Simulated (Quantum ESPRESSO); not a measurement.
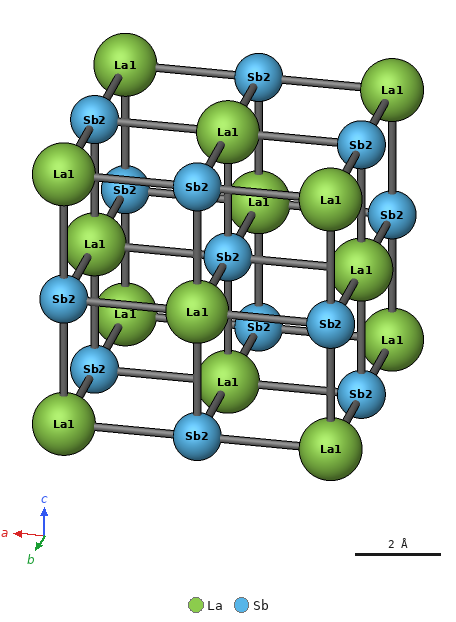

The structure as given in the input (ball-and-stick view of the cell 4 times as large as that of the calculation, set on its symmetry axes, seen at an oblique angle; atoms are numbered from 1 in the order of the input).

LaSb: band-structure run

LaSb (2 atoms in the cell), computed with Kohn-Sham DFT of a periodic cell, LDA, GBRV 1.5 LDA, no spin polarisation (Quantum ESPRESSO 7.5).

The structure derives from an entry of the Crystallography Open Database.

## Log
```
This program is part of the open-source Quantum ESPRESSO suite
     for quantum simulation of materials; please cite
         "P. Giannozzi et al., J. Phys.:Condens. Matter 21 395502 (2009);
         "P. Giannozzi et al., J. Phys.:Condens. Matter 29 465901 (2017);
         "P. Giannozzi et al., J. Chem. Phys. 152 154105 (2020);
          URL
     in publications or presentations arising from this work. More details at

     Message from routine setup:
     using ibrav=0 with symmetry is DISCOURAGED, use correct ibrav instead

     K-points division:     npool     =       2
     Subspace diagonalization in iterative solution of the eigenvalue problem:
     a serial algorithm will be used

     G-vector sticks info
     --------------------
     sticks:   dense  smooth     PW     G-vecs:    dense   smooth      PW
     Sum        1879     931    283                53377    18883    3119

     Using Slab Decomposition

     bravais-lattice index     =            0
     lattice parameter (alat)  =       8.6722  a.u.
     unit-cell volume          =     461.1802 (a.u.)^3
     number of atoms/cell      =            2
     number of atomic types    =            2
     number of electrons       =        26.00
     number of Kohn-Sham states=           20
     kinetic-energy cutoff     =      45.0000  Ry
     charge density cutoff     =     360.0000  Ry
     scf convergence threshold =      4.0E-10
     mixing beta               =       0.5000
     number of iterations used =            8  plain     mixing
     Exchange-correlation=  SLA  PZ   NOGX NOGC
                           (   1   1   0   0   0   0   0)

     celldm(1)=   8.672186  celldm(2)=   0.000000  celldm(3)=   0.000000
     celldm(4)=   0.000000  celldm(5)=   0.000000  celldm(6)=   0.000000

     crystal axes: (cart. coord. in units of alat)
               a(1) = (   0.000000   0.707107   0.707107 )
               a(2) = (   0.707107   0.000000   0.707107 )
               a(3) = (   0.707107   0.707107   0.000000 )

     reciprocal axes: (cart. coord. in units 2 pi/alat)
               b(1) = ( -0.707107  0.707107  0.707107 )
               b(2) = (  0.707107 -0.707107  0.707107 )
               b(3) = (  0.707107  0.707107 -0.707107 )

     PseudoPot. # 1 for La read from file:
     la_lda_v1.uspp.F.UPF
     Pseudo is Ultrasoft + core correction, Zval = 11.0
     Generated by new atomic code, or converted to UPF format
     Using radial grid of  995 points,  8 beta functions with:
                l(1) =   0
                l(2) =   0
                l(3) =   1
                l(4) =   1
                l(5) =   2
                l(6) =   2
                l(7) =   3
                l(8) =   3
     Q(r) pseudized with  8 coefficients,  rinner =    1.700   1.700   1.700
                                                       1.700   1.700   1.700
                                                       1.700

     PseudoPot. # 2 for Sb read from file:
     sb_lda_v1.4.uspp.F.UPF
     Pseudo is Ultrasoft + core correction, Zval = 15.0
     Generated by new atomic code, or converted to UPF format
     Using radial grid of  891 points,  6 beta functions with:
                l(1) =   0
                l(2) =   0
                l(3) =   1
                l(4) =   1
                l(5) =   2
                l(6) =   2
     Q(r) pseudized with  8 coefficients,  rinner =    1.350   1.350   1.350
                                                       1.350   1.350

     atomic species   valence    mass     pseudopotential
     La               11.00   138.90550     La( 1.00)
     Sb               15.00   121.76000     Sb( 1.00)

     48 Sym. Ops., with inversion, found

   Cartesian axes

     site n.     atom                  positions (alat units)
         1        La     tau(   1) = (   0.0000000   0.0000000   0.0000000  )
         2        Sb     tau(   2) = (   0.7071068   0.7071068   0.7071068  )

     number of k points=    20  Fermi-Dirac smearing, width (Ry)=  0.0037
                       cart. coord. in units 2pi/alat
        k(    1) = (   0.0000000   0.0000000   0.0000000), wk =   0.0058309
        k(    2) = (   0.1010153   0.1010153  -0.1010153), wk =   0.0466472
        k(    3) = (   0.2020305   0.2020305  -0.2020305), wk =   0.0466472
        k(    4) = (   0.3030458   0.3030458  -0.3030458), wk =   0.0466472
        k(    5) = (   0.2020305  -0.0000000   0.0000000), wk =   0.0349854
        k(    6) = (   0.3030458   0.1010153  -0.1010153), wk =   0.1399417
        k(    7) = (   0.4040610   0.2020305  -0.2020305), wk =   0.1399417
        k(    8) = (  -0.2020305  -0.4040610   0.4040610), wk =   0.1399417
        k(    9) = (  -0.1010153  -0.3030458   0.3030458), wk =   0.1399417
        k(   10) = (  -0.0000000  -0.2020305   0.2020305), wk =   0.0699708
        k(   11) = (   0.4040610  -0.0000000   0.0000000), wk =   0.0349854
        k(   12) = (   0.5050763   0.1010153  -0.1010153), wk =   0.1399417
        k(   13) = (  -0.1010153  -0.5050763   0.5050763), wk =   0.1399417
        k(   14) = (   0.0000000  -0.4040610   0.4040610), wk =   0.0699708
        k(   15) = (   0.6060915  -0.0000000   0.0000000), wk =   0.0349854
        k(   16) = (  -0.0000000  -0.6060915   0.6060915), wk =   0.0699708
        k(   17) = (   0.4040610   0.2020305   0.0000000), wk =   0.1399417
        k(   18) = (  -0.2020305  -0.4040610   0.6060915), wk =   0.2798834
        k(   19) = (  -0.1010153  -0.5050763   0.7071068), wk =   0.1399417
        k(   20) = (  -0.0000000  -0.4040610   0.6060915), wk =   0.1399417

     Dense  grid:    53377 G-vectors     FFT dimensions: (  54,  54,  54)

     Smooth grid:    18883 G-vectors     FFT dimensions: (  40,  40,  40)

     Check: negative core charge=   -0.000002

     Initial potential from superposition of free atoms

     starting charge      24.9713, renormalised to      26.0000

     negative rho (up, down):  8.789E-02 0.000E+00
     Starting wfcs are   29 randomized atomic wfcs

     Self-consistent Calculation

     iteration #  1     ecut=    45.00 Ry     beta= 0.50
     Davidson diagonalization with overlap
     ethr =  1.00E-02,  avg # of iterations =  2.0

     negative rho (up, down):  7.553E-02 0.000E+00

     total energy              =    -286.87670778 Ry
     estimated scf accuracy    <       0.42205705 Ry

     iteration #  2     ecut=    45.00 Ry     beta= 0.50
     Davidson diagonalization with overlap
     ethr =  1.62E-03,  avg # of iterations =  2.0

     negative rho (up, down):  6.967E-02 0.000E+00

     total energy              =    -286.96276561 Ry
     estimated scf accuracy    <       0.02474149 Ry

     iteration #  3     ecut=    45.00 Ry     beta= 0.50
     Davidson diagonalization with overlap
     ethr =  9.52E-05,  avg # of iterations =  6.2

     negative rho (up, down):  6.529E-02 0.000E+00

     total energy              =    -286.96593334 Ry
     estimated scf accuracy    <       0.00195543 Ry

     iteration #  4     ecut=    45.00 Ry     beta= 0.50
     Davidson diagonalization with overlap
     ethr =  7.52E-06,  avg # of iterations =  4.8

     negative rho (up, down):  6.262E-02 0.000E+00

     total energy              =    -286.96603024 Ry
     estimated scf accuracy    <       0.00028195 Ry

     iteration #  5     ecut=    45.00 Ry     beta= 0.50
     Davidson diagonalization with overlap
     ethr =  1.08E-06,  avg # of iterations =  6.4

     negative rho (up, down):  6.294E-02 0.000E+00

     total energy              =    -286.96606025 Ry
     estimated scf accuracy    <       0.00007581 Ry

     iteration #  6     ecut=    45.00 Ry     beta= 0.50
     Davidson diagonalization with overlap
     ethr =  2.92E-07,  avg # of iterations =  3.6

     negative rho (up, down):  6.296E-02 0.000E+00

     total energy              =    -286.96608219 Ry
     estimated scf accuracy    <       0.00000343 Ry

     iteration #  7     ecut=    45.00 Ry     beta= 0.50
     Davidson diagonalization with overlap
     ethr =  1.32E-08,  avg # of iterations =  3.5

     negative rho (up, down):  6.296E-02 0.000E+00

     total energy              =    -286.96608307 Ry
     estimated scf accuracy    <       0.00000021 Ry

     iteration #  8     ecut=    45.00 Ry     beta= 0.50
     Davidson diagonalization with overlap
     ethr =  7.95E-10,  avg # of iterations =  4.5

     negative rho (up, down):  6.297E-02 0.000E+00

     total energy              =    -286.96608317 Ry
     estimated scf accuracy    <       0.00000002 Ry

     iteration #  9     ecut=    45.00 Ry     beta= 0.50
     Davidson diagonalization with overlap
     ethr =  7.29E-11,  avg # of iterations =  4.2

     negative rho (up, down):  6.297E-02 0.000E+00

     total energy              =    -286.96608318 Ry
     estimated scf accuracy    <          3.1E-09 Ry

     iteration # 10     ecut=    45.00 Ry     beta= 0.50
     Davidson diagonalization with overlap
     ethr =  1.18E-11,  avg # of iterations =  3.8

     negative rho (up, down):  6.297E-02 0.000E+00

     End of self-consistent calculation

          k = 0.0000 0.0000 0.0000 (  2397 PWs)   bands (ev):

   -23.0529 -17.9903 -17.9903 -17.9612 -17.9612 -17.9612  -6.5760  -6.5760
    -6.5760   0.5403   9.7804   9.7804   9.7804  10.8090  10.8090  10.8090
    11.5506  11.5506  11.5870  11.9720

          k = 0.1010 0.1010-0.1010 (  2340 PWs)   bands (ev):

   -23.0495 -17.9905 -17.9905 -17.9610 -17.9608 -17.9608  -6.6450  -6.5769
    -6.5769   0.7540   8.7924   9.1820   9.1820  10.9005  11.0402  11.0402
    11.7488  11.7615  11.7619  11.9765

          k = 0.2020 0.2020-0.2020 (  2358 PWs)   bands (ev):

   -23.0418 -17.9915 -17.9915 -17.9608 -17.9602 -17.9602  -6.7922  -6.5790
    -6.5790   1.2756   7.3823   8.4074   8.4074  11.0695  11.4639  11.4639
    11.8536  11.8536  11.8945  11.9789

          k = 0.3030 0.3030-0.3030 (  2355 PWs)   bands (ev):

   -23.0357 -17.9922 -17.9922 -17.9606 -17.9596 -17.9596  -6.9033  -6.5805
    -6.5805   1.7650   6.4486   7.9744   7.9744  11.3839  11.6731  11.6731
    11.8780  11.8780  11.9417  11.9827

          k = 0.2020-0.0000 0.0000 (  2337 PWs)   bands (ev):

   -23.0485 -17.9909 -17.9899 -17.9614 -17.9606 -17.9606  -6.6328  -6.5943
    -6.5943   0.7979   8.3018   9.4303   9.4303  10.3602  11.3593  11.3594
    11.6165  11.7604  11.7812  12.0282

          k = 0.3030 0.1010-0.1010 (  2339 PWs)   bands (ev):

   -23.0426 -17.9909 -17.9901 -17.9613 -17.9600 -17.9599  -6.7406  -6.6067
    -6.5959   1.1408   7.5070   8.7000   8.9196  10.4811  11.5551  11.6080
    11.7747  11.8345  11.8727  11.9979

          k = 0.4041 0.2020-0.2020 (  2354 PWs)   bands (ev):

   -23.0362 -17.9911 -17.9906 -17.9608 -17.9596 -17.9594  -6.8549  -6.6078
    -6.6050   1.5583   6.8568   8.0754   8.3188  10.9680  11.6597  11.7087
    11.8464  11.8582  11.9304  11.9775

          k =-0.2020-0.4041 0.4041 (  2353 PWs)   bands (ev):

   -23.0342 -17.9920 -17.9902 -17.9604 -17.9596 -17.9593  -6.8884  -6.6268
    -6.5903   1.7267   6.5886   8.0152   8.0254  11.4215  11.6230  11.6685
    11.8518  11.8749  11.9420  11.9678

          k =-0.1010-0.3030 0.3030 (  2357 PWs)   bands (ev):

   -23.0380 -17.9922 -17.9900 -17.9606 -17.9598 -17.9598  -6.8229  -6.6345
    -6.5738   1.4793   6.9766   8.0996   8.3990  11.2492  11.4484  11.6869
    11.8091  11.8793  11.9190  11.9665

          k =-0.0000-0.2020 0.2020 (  2347 PWs)   bands (ev):

   -23.0448 -17.9916 -17.9901 -17.9609 -17.9605 -17.9603  -6.7130  -6.6144
    -6.5678   1.0428   7.8714   8.5488   8.9604  11.0734  11.1044  11.5429
    11.7245  11.8480  11.8576  11.9749

          k = 0.4041-0.0000 0.0000 (  2365 PWs)   bands (ev):

   -23.0398 -17.9893 -17.9889 -17.9618 -17.9593 -17.9593  -6.7418  -6.6360
    -6.6360   1.1496   7.3863   9.2237   9.2237   9.7189  11.7147  11.7406
    11.7407  11.7912  11.8903  12.1590

          k = 0.5051 0.1010-0.1010 (  2356 PWs)   bands (ev):

   -23.0354 -17.9896 -17.9867 -17.9616 -17.9589 -17.9588  -6.8014  -6.6616
    -6.6448   1.2819   7.4491   8.5456   8.9065  10.1113  11.7413  11.7573
    11.8131  11.8182  11.9244  12.0327

          k =-0.1010-0.5051 0.5051 (  2354 PWs)   bands (ev):

   -23.0329 -17.9908 -17.9862 -17.9609 -17.9591 -17.9587  -6.8192  -6.7111
    -6.6268   1.4672   7.3369   8.0933   8.4096  10.8252  11.6888  11.7009
    11.8213  11.8524  11.9375  11.9717

          k = 0.0000-0.4041 0.4041 (  2333 PWs)   bands (ev):

   -23.0340 -17.9919 -17.9876 -17.9601 -17.9598 -17.9591  -6.8138  -6.7148
    -6.5952   1.5714   6.9534   8.1036   8.2220  11.5104  11.5471  11.5802
    11.7890  11.8740  11.9340  11.9541

          k = 0.6061-0.0000 0.0000 (  2349 PWs)   bands (ev):

   -23.0338 -17.9889 -17.9834 -17.9621 -17.9582 -17.9582  -6.8138  -6.6700
    -6.6700   1.1295   7.8878   9.2743   9.2743   9.3378  11.7555  11.7839
    11.8256  11.8256  11.9324  12.2903

          k =-0.0000-0.6061 0.6061 (  2356 PWs)   bands (ev):

   -23.0327 -17.9894 -17.9831 -17.9618 -17.9583 -17.9582  -6.8086  -6.7058
    -6.6621   1.2056   8.0736   8.4194   8.9749   9.9892  11.7434  11.7643
    11.8270  11.8390  11.9366  12.0518

          k = 0.4041 0.2020 0.0000 (  2359 PWs)   bands (ev):

   -23.0377 -17.9910 -17.9888 -17.9612 -17.9596 -17.9593  -6.7895  -6.6601
    -6.6001   1.3605   7.1886   8.3817   8.5974  10.7002  11.6780  11.7110
    11.7631  11.8563  11.9139  11.9820

          k =-0.2020-0.4041 0.6061 (  2352 PWs)   bands (ev):

   -23.0337 -17.9913 -17.9874 -17.9605 -17.9597 -17.9588  -6.8321  -6.6838
    -6.6178   1.5363   7.0733   8.1089   8.2718  11.1521  11.5757  11.7326
    11.8102  11.8674  11.9358  11.9588

          k =-0.1010-0.5051 0.7071 (  2351 PWs)   bands (ev):

   -23.0330 -17.9900 -17.9844 -17.9614 -17.9589 -17.9582  -6.8000  -6.6974
    -6.6670   1.3060   7.7783   8.4015   8.4854  10.5195  11.6796  11.7827
    11.8101  11.8461  11.9344  11.9952

          k =-0.0000-0.4041 0.6061 (  2335 PWs)   bands (ev):

   -23.0322 -17.9908 -17.9846 -17.9605 -17.9596 -17.9582  -6.7618  -6.7590
    -6.6563   1.4213   7.6004   8.1340   8.3040  11.0928  11.4919  11.7779
    11.8071  11.8593  11.9364  11.9541

     the Fermi energy is     9.4946 ev

!    total energy              =    -286.96608318 Ry
     estimated scf accuracy    <          2.5E-10 Ry
     smearing contrib. (-TS)   =      -0.00019517 Ry
     internal energy E=F+TS    =    -286.96588801 Ry

     The total energy is F=E-TS. E is the sum of the following terms:
     one-electron contribution =     -97.94048363 Ry
     hartree contribution      =      61.94575965 Ry
     xc contribution           =     -92.30164748 Ry
     ewald contribution        =    -158.66951655 Ry

     convergence has been achieved in  10 iterations

     negative rho (up, down):  6.297E-02 0.000E+00

     Forces acting on atoms (cartesian axes, Ry/au):

     atom    1 type  1   force =     0.00000000   -0.00000000    0.00000000
     atom    2 type  2   force =     0.00000000    0.00000000    0.00000000

     Total force =     0.000000     Total SCF correction =     0.000000

     Computing stress (Cartesian axis) and pressure

     negative rho (up, down):  6.297E-02 0.000E+00
          total   stress  (Ry/bohr**3)                   (kbar)     P=      -23.97
  -0.00016295   0.00000000  -0.00000000          -23.97        0.00       -0.00
   0.00000000  -0.00016295   0.00000000            0.00      -23.97        0.00
  -0.00000000   0.00000000  -0.00016295           -0.00        0.00      -23.97

=------------------------------------------------------------------------------=
   JOB DONE.
=------------------------------------------------------------------------------=
```

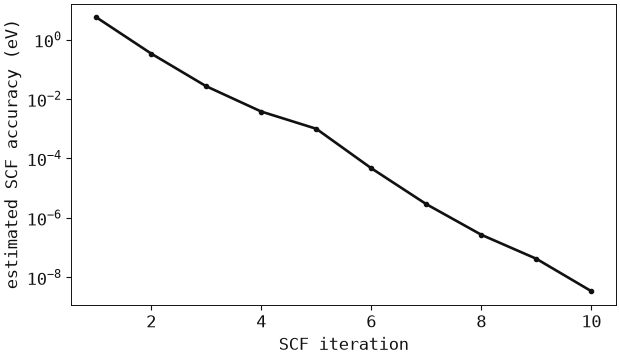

Convergence of the self-consistent field: estimated SCF accuracy against the iteration. The field takes 10 iterations in all.

This output came from the following input.

## Input
```
&CONTROL
  calculation = 'scf'
  prefix = 'pwscf'
  outdir = './tmp'
  pseudo_dir = './pseudo'
  tprnfor = .true.
  tstress = .true.
  disk_io = 'low'
/
&SYSTEM
  ibrav = 0
  nat = 2
  ntyp = 2
  ecutwfc = 45
  ecutrho = 360
  nbnd = 20
  occupations = 'smearing'
  smearing = 'fd'
  degauss = 0.00367493
/
&ELECTRONS
  conv_thr = 4d-10
  electron_maxstep = 120
  mixing_beta = 0.5
/
ATOMIC_SPECIES
La   138.9055 la_lda_v1.uspp.F.UPF
Sb   121.7600 sb_lda_v1.4.uspp.F.UPF
CELL_PARAMETERS angstrom
   0.0000000000    3.2450000000    3.2450000000
   3.2450000000    0.0000000000    3.2450000000
   3.2450000000    3.2450000000    0.0000000000
ATOMIC_POSITIONS crystal
La     0.0000000000    0.0000000000    0.0000000000
Sb     0.5000000000    0.5000000000    0.5000000000
K_POINTS automatic
7 7 7 0 0 0
```

## File bands.in
```
&CONTROL
  calculation = 'bands'
  prefix = 'pwscf'
  outdir = './tmp'
  pseudo_dir = './pseudo'
  disk_io = 'low'
  verbosity = 'high'
/
&SYSTEM
  ibrav = 0
  nat = 2
  ntyp = 2
  ecutwfc = 45
  ecutrho = 360
  nbnd = 20
  occupations = 'smearing'
  smearing = 'fd'
  degauss = 0.00367493
/
&ELECTRONS
  conv_thr = 1d-08
  electron_maxstep = 120
  mixing_beta = 0.5
  diago_full_acc = .true.
  startingwfc = 'random'
/
ATOMIC_SPECIES
La   138.9055 la_lda_v1.uspp.F.UPF
Sb   121.7600 sb_lda_v1.4.uspp.F.UPF
CELL_PARAMETERS angstrom
   0.0000000000    3.2450000000    3.2450000000
   3.2450000000    0.0000000000    3.2450000000
   3.2450000000    3.2450000000    0.0000000000
ATOMIC_POSITIONS crystal
La     0.0000000000    0.0000000000    0.0000000000
Sb     0.5000000000    0.5000000000    0.5000000000
K_POINTS crystal
60
 0.0000000000  0.0000000000  0.0000000000 1
 0.0625000000  0.0000000000  0.0625000000 1
 0.1250000000  0.0000000000  0.1250000000 1
 0.1875000000  0.0000000000  0.1875000000 1
 0.2500000000  0.0000000000  0.2500000000 1
 0.3125000000  0.0000000000  0.3125000000 1
 0.3750000000  0.0000000000  0.3750000000 1
 0.4375000000  0.0000000000  0.4375000000 1
 0.5000000000  0.0000000000  0.5000000000 1
 0.5000000000  0.0625000000  0.5625000000 1
 0.5000000000  0.1250000000  0.6250000000 1
 0.5000000000  0.1875000000  0.6875000000 1
 0.5000000000  0.2500000000  0.7500000000 1
 0.4375000000  0.3125000000  0.7500000000 1
 0.3750000000  0.3750000000  0.7500000000 1
 0.3375000000  0.3375000000  0.6750000000 1
 0.3000000000  0.3000000000  0.6000000000 1
 0.2625000000  0.2625000000  0.5250000000 1
 0.2250000000  0.2250000000  0.4500000000 1
 0.1875000000  0.1875000000  0.3750000000 1
 0.1500000000  0.1500000000  0.3000000000 1
 0.1125000000  0.1125000000  0.2250000000 1
 0.0750000000  0.0750000000  0.1500000000 1
 0.0375000000  0.0375000000  0.0750000000 1
 0.0000000000  0.0000000000  0.0000000000 1
 0.0625000000  0.0625000000  0.0625000000 1
 0.1250000000  0.1250000000  0.1250000000 1
 0.1875000000  0.1875000000  0.1875000000 1
 0.2500000000  0.2500000000  0.2500000000 1
 0.3125000000  0.3125000000  0.3125000000 1
 0.3750000000  0.3750000000  0.3750000000 1
 0.4375000000  0.4375000000  0.4375000000 1
 0.5000000000  0.5000000000  0.5000000000 1
 0.5250000000  0.4500000000  0.5250000000 1
 0.5500000000  0.4000000000  0.5500000000 1
 0.5750000000  0.3500000000  0.5750000000 1
 0.6000000000  0.3000000000  0.6000000000 1
 0.6250000000  0.2500000000  0.6250000000 1
 0.5833333333  0.2500000000  0.6666666667 1
 0.5416666667  0.2500000000  0.7083333333 1
 0.5000000000  0.2500000000  0.7500000000 1
 0.5000000000  0.2857142857  0.7142857143 1
 0.5000000000  0.3214285714  0.6785714286 1
 0.5000000000  0.3571428571  0.6428571429 1
 0.5000000000  0.3928571429  0.6071428571 1
 0.5000000000  0.4285714286  0.5714285714 1
 0.5000000000  0.4642857143  0.5357142857 1
 0.5000000000  0.5000000000  0.5000000000 1
 0.4821428571  0.4821428571  0.5357142857 1
 0.4642857143  0.4642857143  0.5714285714 1
 0.4464285714  0.4464285714  0.6071428571 1
 0.4285714286  0.4285714286  0.6428571429 1
 0.4107142857  0.4107142857  0.6785714286 1
 0.3928571429  0.3928571429  0.7142857143 1
 0.3750000000  0.3750000000  0.7500000000 1
 0.6250000000  0.2500000000  0.6250000000 1
 0.5937500000  0.1875000000  0.5937500000 1
 0.5625000000  0.1250000000  0.5625000000 1
 0.5312500000  0.0625000000  0.5312500000 1
 0.5000000000  0.0000000000  0.5000000000 1
```

Launched with:
```bash
OMP_NUM_THREADS=1 mpirun -n 2 pw.x -nk 2 -in pw.in > pw.out
OMP_NUM_THREADS=1 mpirun -n 2 pw.x -nk 2 -in bands.in > bands.out
```

## Key numbers

- outcome: converged
- space group (tolerance 0.01 Å): Fm-3m (225)
- electrons treated: 26
- free energy: −3904.3725 eV
- Fermi energy of the self-consistent step: 9.495 eV
- gap on the k-point mesh: none (metallic)
- pressure: −2.40 GPa
- largest force (length of the vector): under 0.001 eV/Å
- hardware: 2 threads of Intel Xeon (Granite Rapids), 128 GiB of memory available, shared host
- wall time: 38 s (CPU time 75 s)
- peak memory: 0.64 GiB

## Remarks

Further notes kept with the run: eigenvalues not converged. Notes on the run: negative rho.
